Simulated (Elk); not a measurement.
**GaAs: 6 runs along one coordinate**

System: GaAs (4 atoms in the cell).
Method: Kohn-Sham DFT of a periodic cell, PBEsol, APW+lo converged, no spin polarisation (Elk 11.2.3 (patched build)).

The 6 runs differ only in the geometry, by an even scaling of the cell at fixed fractional positions. The structure derives from a Materials Project entry.

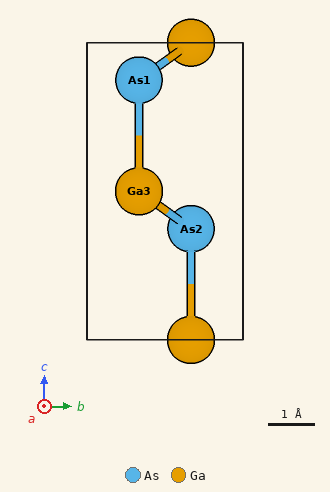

Figure 1. The structure of run 4 (ball-and-stick view of the cell of the calculation, along the a axis; atoms are numbered from 1 in the order of the input). An atom can appear more than once, as a periodic image.

## Input of run 4
```
tasks
  0

xctype
  22

rgkmax
  10.0

gmaxvr
  20.0

lmaxapw
  10

lmaxo
  10

nrmtscf
  1.5

nxlo
  2

lorbcnd
  .true.

nempty
  8

epspot
  1e-06

epsengy
  1e-05

maxscl
  120

stype
  3

swidth
  0.001837466

tforce
  .true.

sppath
  './'

avec
  7.54679219157 0.00000000000 0.00000000000
  -3.77339609579 6.53571375494 0.00000000000
  0.00000000000 0.00000000000 12.44594259598

atoms
  2
  'As.in'
  2
  0.6666666667 0.3333333333 0.8740159000   0.000 0.000 0.000
  0.3333333333 0.6666666667 0.3740159000   0.000 0.000 0.000
  'Ga.in'
  2
  0.6666666667 0.3333333333 0.4999841000   0.000 0.000 0.000
  0.3333333333 0.6666666667 0.9999841000   0.000 0.000 0.000

ngridk
  8 8 4
```

Command:
```bash
OMP_NUM_THREADS=4 elk
```

Run 3 differs from it as follows:
```diff
-  7.54679219157 0.00000000000 0.00000000000
-  -3.77339609579 6.53571375494 0.00000000000
-  0.00000000000 0.00000000000 12.44594259598
+  7.49614105345 0.00000000000 0.00000000000
+  -3.74807052672 6.49184858252 0.00000000000
+  0.00000000000 0.00000000000 12.36241026298
```

## Results, with one run withheld

```tsv
run	volume per atom (Å³)	free energy per atom, from the lowest run given (meV)	gap on the mesh (eV)
1	21.377	16.95	0.78
2	21.832	6.64	0.71
3	22.287	?	?
4	22.742	0.00	0.40
5	23.197	2.68	0.26
6	23.652	8.77	0.12
```

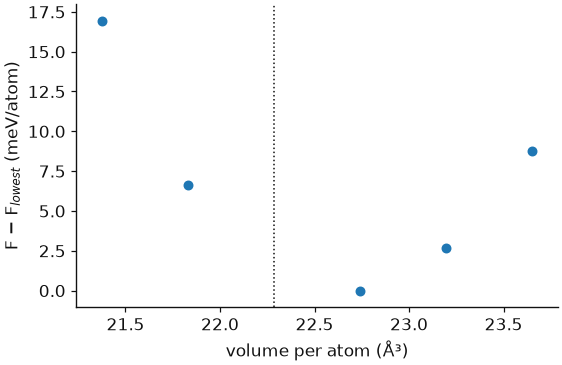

Figure 2. Free energy per atom of the runs given; the dotted line marks run 3.

Estimate the energy of run 3 from the others.

A cubic polynomial in V^(−2/3) (the Birch–Murnaghan form), fitted to the 5 runs given, misses them by under 0.01 meV per atom. With x = V^(−2/3) − 0.12535 Å⁻², it reads F = 0.034073 + 581.82 x + 7.0415e+05 x² + 2.1179e+06 x³ (meV per atom). At run 3 it gives 1.17 meV per atom, and the run itself gives 1.16. The fit has its minimum at 22.645 Å³ per atom, where V d²F/dV² gives 68.9 GPa. Cell shape and fractional positions are held, so this is the stiffness under even scaling; the relaxed bulk modulus wasn't computed. The gap on the mesh goes, without turning, from 0.78 eV in run 1 to 0.12 eV in run 6; run 3 has 0.55 eV. These are gaps of this functional on this mesh, which can miss the band edges; they aren't the measured gap.

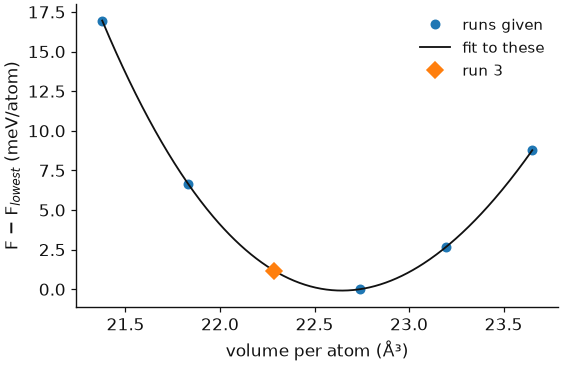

Figure 3. The fit and the withheld run.

## End of the output (run 3)
```
[...]

┌──────────────────────────────┐
│ Self-consistent loop stopped │
└──────────────────────────────┘

Warning : core states of species 1 leak from the muffin-tin :   0.5854354445E-03

Warning : core states of species 2 leak from the muffin-tin :   0.2529930003E-02

Wrote STATE.OUT

Warning : forces can be off the total's slope at a low rgkmax or by a GGA

Forces :
 species :    1 (As)
  atom :    1
   Hellmann-Feynman          :     0.00000000    0.00000000   -0.00057191
   IBS                       :    -0.00000000   -0.00000000    0.00030184
   total force               :    -0.00000000    0.00000000   -0.00027007
   total magnitude           :     0.00027007
  atom :    2
   Hellmann-Feynman          :     0.00000000    0.00000000   -0.00057191
   IBS                       :    -0.00000000   -0.00000000    0.00030184
   total force               :     0.00000000   -0.00000000   -0.00027007
   total magnitude           :     0.00027007
 species :    2 (Ga)
  atom :    1
   Hellmann-Feynman          :    -0.00000000   -0.00000000   -0.01634498
   IBS                       :     0.00000000    0.00000000    0.01661505
   total force               :     0.00000000    0.00000000    0.00027007
   total magnitude           :     0.00027007
  atom :    2
   Hellmann-Feynman          :     0.00000000    0.00000000   -0.01634498
   IBS                       :    -0.00000000   -0.00000000    0.01661505
   total force               :     0.00000000   -0.00000000    0.00027007
   total magnitude           :     0.00027007
```

The program warns: core states of species 1 leak from the muffin-tin; core states of species 2 leak from the muffin-tin; forces can be off the total's slope: 2 to 8 per cent in diamond at rgkmax 7 and under, 4e-4 Ha/bohr in iron by PBE: check them with a larger rgkmax.

Timing: 6 timed runs behind this (PBEsol equation of state; inputs of 4 atoms) took 12 to 17 min of wall time each (median 14 min), on 4 threads of Arm Neoverse V1. The hosts were shared with other jobs, which can slow a run.
